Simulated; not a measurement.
**Mending a single-point calculation on ZnNi**

System: ZnNi (P4/mmm, 2 atoms in the cell).
Method of run A: DFT, PBE, plane waves, PAW.

The structure derives from an entry of the Crystallography Open Database. Text and figures count atoms from 1; the logs count them from 0 in places.

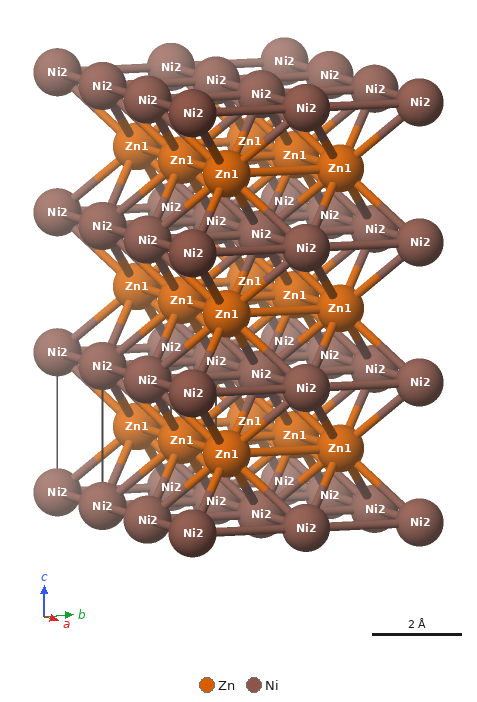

**Figure 1.** The structure (ball-and-stick view of the cell of the calculation, repeated 3 × 2 × 3, seen slightly off an axis; atoms are numbered from 1 in the order of the input). Near neighbours in the crystal (not all of them lie inside the picture): Zn has 8 Ni at 2.51 Å and 4 Zn at 2.75 Å; Ni has 4 Ni at 2.75 Å and 8 Zn at 2.51 Å.

### Input, run A
```yaml
crystal:
  lattice:
    - [2.7541451344, 0.0, 0.0]
    - [0.0, 2.7541451344, 0.0]
    - [0.0, 0.0, 3.1811878013]
  atoms:
    - { symbol: Zn, position: [0.5, 0.5, 0.5] }
    - { symbol: Ni, position: [0.0, 0.0, 0.0] }
basis:
  ecutwfc: 420
kpoints:
  mp_grid: { grid: [22, 22, 18] }
  KSPACING: 400
hamiltonian:
  xc: pbe
scf:
  occupations: { method: gaussian, width: 0.15 }
  max_iter: 50
output:
  forces: true
  eigenvalues: true
  stress: true
```

Launched with:
```bash
dft run input.yaml --threads 2 --pin off --max-ram 5120MiB --backend cpu --events-out ev --progress --plain --runs-dir out
```

Hardware: 2 threads of Arm Neoverse N1, 98 GiB of memory available, shared host.

### Output (run A)
```
Error: YAML parse error: error: line 13 column 3: unknown field `KSPACING`, expected one of mp_grid, list, band_path, initial_grid, further_shifts
  --> <input>:13:3
   |
11 | kpoints:
12 |   mp_grid: { grid: [22, 22, 18] }
13 |   KSPACING: 400
   |   ^ unknown field `KSPACING`, expected one of mp_grid, list, band_path, initial_grid, further_shifts
14 | hamiltonian:
15 |   xc: pbe
   |
```

What went wrong, and how is the input to be mended?

This input holds a deliberate fault: a keyword of another program (`kpoints.KSPACING`). The program refused the input: “YAML parse error: error: line 13 column 3: unknown field `KSPACING`, expected one of mp_grid, list, band_path, initial_grid, further_shifts --> <input>:13:3 | 11 | kpoints: 12 | mp_grid: { grid: [22, 22, 18] } 13 | KSPACING: 400 | ^ unknown field `KSPACING`, expected one of mp_grid, list, band_path, initial_grid, …”

A run of the same system that converges differs from this input as follows (lines with − go, lines with + come):
```diff
-  KSPACING: 400
-  max_iter: 50
```

### Output, shortened to warnings, some set-up lines, iterations and results (run B)
```
Basis set: ecut = 420 eV, 495 PW (Γ), exchange–correlation on 40×40×48 points (8 copies of the dense FFT grid, shifted against one another)
Symmetry: 16 space group operations
k-points: 780 of 8712
Initial density: superposition of atomic densities (neutral atoms: chi_scale 0, normalization atom), corrected by the library's trained network
[...]
SCF iter   1: F=—  HF=-9159.253290 eV  |F-HF|=—  |Δ(HF+E_count)|=         —  Δρ=5.72e-3  dr2=4.19e-3  ethr=1.77e-3  ⟨swp⟩=5.0  Hψ=63559  notcnv=0
SCF iter   2: F=—  HF=-9159.253555 eV  |F-HF|=—  |Δ(HF+E_count)|=   2.66e-4  Δρ=3.59e-3  dr2=2.19e-3  ethr=1.40e-5  ⟨swp⟩=2.0  Hψ=25997  notcnv=0
SCF iter   3: F=—  HF=-9159.253297 eV  |F-HF|=—  |Δ(HF+E_count)|=   2.58e-4  Δρ=5.97e-4  dr2=5.61e-5  ethr=7.29e-6  ⟨swp⟩=1.3  Hψ=15260  notcnv=0
SCF iter   4: F=—  HF=-9159.253303 eV  |F-HF|=—  |Δ(HF+E_count)|=   5.62e-6  Δρ=7.83e-5  dr2=4.38e-7  ethr=1.87e-7  ⟨swp⟩=2.0  Hψ=19863  notcnv=0
SCF iter   5: F=-9159.253303 eV  HF=-9159.253303 eV  |F-HF|=2.89e-8  |Δ(HF+E_count)|=   2.17e-7  Δρ=2.14e-5  dr2=3.46e-8  ethr=1.46e-9  ⟨swp⟩=2.0  Hψ=26042  notcnv=0
SCF iter   6: F=-9159.253303 eV  HF=-9159.253303 eV  |F-HF|=4.66e-9  |Δ(HF+E_count)|=  8.29e-10  Δρ=5.87e-6  dr2=5.83e-9  ethr=1.15e-10  ⟨swp⟩=2.9  Hψ=60072  notcnv=0
SCF 1 converged in 6 iterations: F = -9159.253303 eV  dr2 = 5.83e-9
SCF converged after 6 iterations
Free energy (F): -9159.253303 eV
Harris-Foulkes:  -9159.253303 eV  (|F-HF|=4.66e-9)
Internal energy: -9159.246265 eV  (E = F + TS)
E sigma→0 (E₀):  -9159.249784 eV
Entropy (-TS):   -0.007038 eV (-3.519 meV/atom)
Fermi energy:    15.047993 eV
--- Per-component energies (eV) ---
  E_band       = -233.608238
  E_kinetic    = 416.292764
  E_local      = -5137.013874  (includes V_loc(G=0)·N_el)
  E_nonlocal   = 1250.139425
  E_hartree    = 2161.937827
  E_xc         = -223.085393
  E_vxc        = -162.753590  (∫ρ·V_xc dr)
  E_paw        = -3458.338901  (= ΣΔE_a)
  E_vpaw       = -924.155176  (= ΣTr[D̂ρ^β])
  E_aug_tail   = 0.000276  (compensation charges beyond the density's cutoff)
  E_ewald      = -4169.178389
  E_smearing   = -0.007038  (= −TS)
  E_closure    = -0.000000  (closes the sum)
  Σ components = -9159.253303   (vs F -9159.253303, Δ=0.00e0)
--- Forces (eV/Å), atoms counted from 1 ---
  atom   1  Zn     0.00000000     0.00000000     0.00000000
  atom   2  Ni     0.00000000     0.00000000     0.00000000
  max |Σ_I F_I| component: 3.35e-30 eV/Å
--- Stress (GPa, compression-positive) ---
       -0.418777       0.000000       0.000000
        0.000000      -0.418777       0.000000
        0.000000       0.000000       1.171496
  P = ⅓ Tr σ = 0.1113 GPa (1.113 kbar)
```

### The two runs side by side

```csv
quantity,run A,run B
outcome,refused,converged
free energy per atom (eV),–,−4579.6267
gap on the mesh (eV),–,0.00
pressure (GPa),–,0.11
volume per atom (Å³),–,12.07
largest force (eV/Å),–,0.000
SCF iterations,–,6
irreducible k-points,–,780
plane waves at Γ,–,495
```

Notes on run B: The run has no spin polarisation, so a magnetic state may lie lower.
